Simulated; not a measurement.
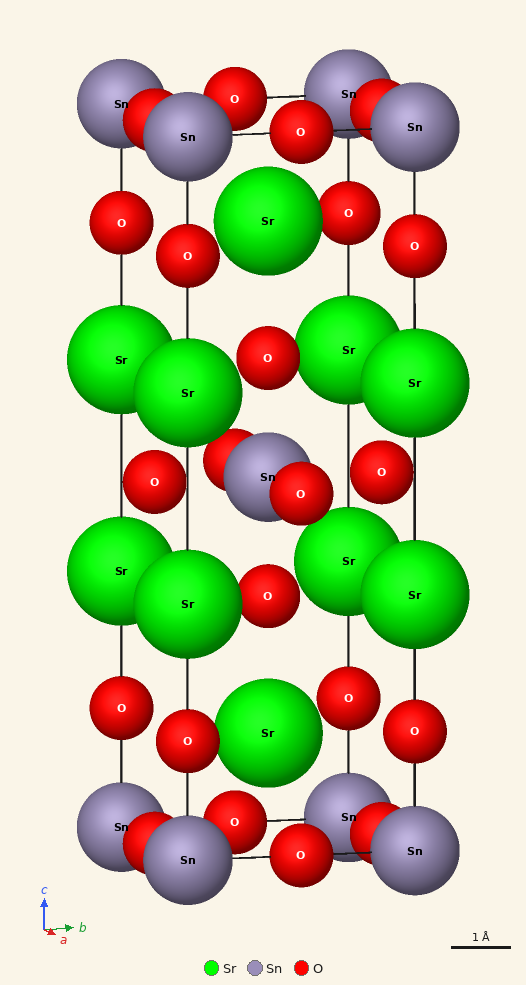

Spheres-only representation of a periodic structure, projected slightly off an axis. The wireframe shows the conventional unit cell.

The cell is given by a = 4.053 Å, b = 4.053 Å, c = 12.529 Å, α = 90.00°, β = 90.00°, γ = 90.00°.

Q: What composition does the cell have?

A: Sr$_{2}$SnO$_{4}$. The cell holds 4 Sr, 2 Sn, 8 O, counting shared atoms by their share.

Q: Which Bravais lattice does it have?

A: Body-centred tetragonal.

Q: What is the Hermann-Mauguin symbol of the space group?

A: I4/mmm (No. 139), with Sr on 4e, Sn on 2a, O on 4e and O on 4c.

Q: What is the name of this structure type?

A: K₂NiF₄ type.

It derives from a structure as deposited in the Crystallography Open Database. The geometry comes from a coarse first relaxation with DFT PBEsol, scalar-relativistic, plane waves, PAW.

Timing: the PBEsol cell relaxation behind this (7 atoms in its input) took 44 s on 2 threads of AMD EPYC 7R43 (Zen 3), with a peak memory of 0.55 GiB. The host was shared, so the time is rough. The program was a development build.
